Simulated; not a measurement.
## Run report: Zn$_{8}$CuO$_{8}$ (charge +1), molecular dynamics

The run: molecular dynamics of Zn$_{8}$CuO$_{8}$ (defect cell, 17 atoms in the cell, total charge +1). Method and program: DFT LDA, scalar-relativistic, plane waves, PAW, PAW set soft_1.

The structure derives from an entry of the Crystallography Open Database. One setting was made poor on purpose. It belongs to a series of runs on one base structure; here: an input spoilt on purpose.

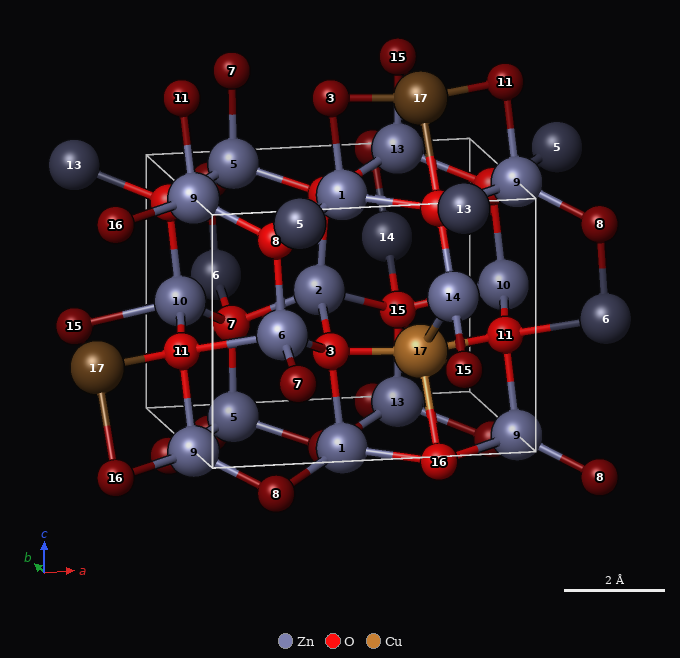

**Figure 1.** The input geometry (ball-and-stick view of the cell of the calculation, seen slightly off an axis; neighbours outside the cell are drawn fainter; atoms are numbered from 1 in the order of the input). An atom can appear more than once, as a periodic image.

**Outcome**

```json
{"quantity": "outcome", "value": "refused by the program"}
{"quantity": "hardware", "value": "1 thread of Arm Neoverse V1, 24 GiB of memory available, shared host"}
```

The program refused the input: “invalid value for `md.pressure`: only applies to ensemble: npt_langevin — drop it or switch ensemble” A deliberately poor setting: bad input.

**Input**
```yaml
crystal:
  lattice:
    - [-3.351, -5.804102, 0.0]
    - [5.0265, -2.902051, 0.0]
    - [0.0, 0.0, 5.226]
  atoms:
    - { symbol: Zn, position: [0.47498747, 0.35784725, -0.03725678] }
    - { symbol: Zn, position: [0.47181728, 0.68922561, 0.50880354] }
    - { symbol: O, position: [0.4466663, 0.39417239, 0.33876891] }
    - { symbol: O, position: [0.49310623, 0.68629904, 0.88609691] }
    - { symbol: Zn, position: [0.24115158, 0.85797503, -0.01663955] }
    - { symbol: Zn, position: [0.24956473, 0.16329599, 0.47023754] }
    - { symbol: O, position: [0.23528581, 0.85635086, 0.35131453] }
    - { symbol: O, position: [0.23520337, 0.18704543, 0.83941113] }
    - { symbol: Zn, position: [0.00917195, 0.32780164, -0.0132785] }
    - { symbol: Zn, position: [0.03870434, 0.6756078, 0.49582383] }
    - { symbol: O, position: [-0.01495955, 0.39082513, 0.36943029] }
    - { symbol: O, position: [0.0079181, 0.69670389, 0.88312383] }
    - { symbol: Zn, position: [0.74260923, 0.82886318, 0.01716202] }
    - { symbol: Zn, position: [0.75745287, 0.0609742, 0.61241717] }
    - { symbol: O, position: [0.74320988, 0.82878016, 0.3804602] }
    - { symbol: O, position: [0.73603004, 0.17274273, 0.93670036] }
    - { symbol: Cu, position: [0.71843683, 0.36487314, 0.3282761] }
total_charge: 1
basis:
  ecutwfc: 420.0
kpoints:
  mp_grid: { grid: [2, 2, 2] }
hamiltonian:
  xc: lda
  pseudopotentials: { kind: paw, paw: { folder: soft_1 } }
scf:
  occupations: { method: fermi_dirac, width: 0.05 }
  lower_state_search: "off"
  max_iter: 70
md:
  timestep: 1
  n_steps: 25
  ensemble: nvt_langevin
  temperature: 840.0
  initial_velocities: maxwell_boltzmann
  seed: 176503
  pressure: 1.0
```

Launched with:
```bash
dft run input.yaml --threads 1 --pin off --max-ram 3072MiB --backend cpu --events-out ev --progress --plain --runs-dir out
```

**Output**
```
Error: invalid value for `md.pressure`: only applies to ensemble: npt_langevin — drop it or switch ensemble
```

Time and hardware: the LDA dynamics run behind this (17 atoms in its input) lasted 0.03 s of wall time on one thread of Arm Neoverse V1. The machine was shared with other jobs. The program was a development build.
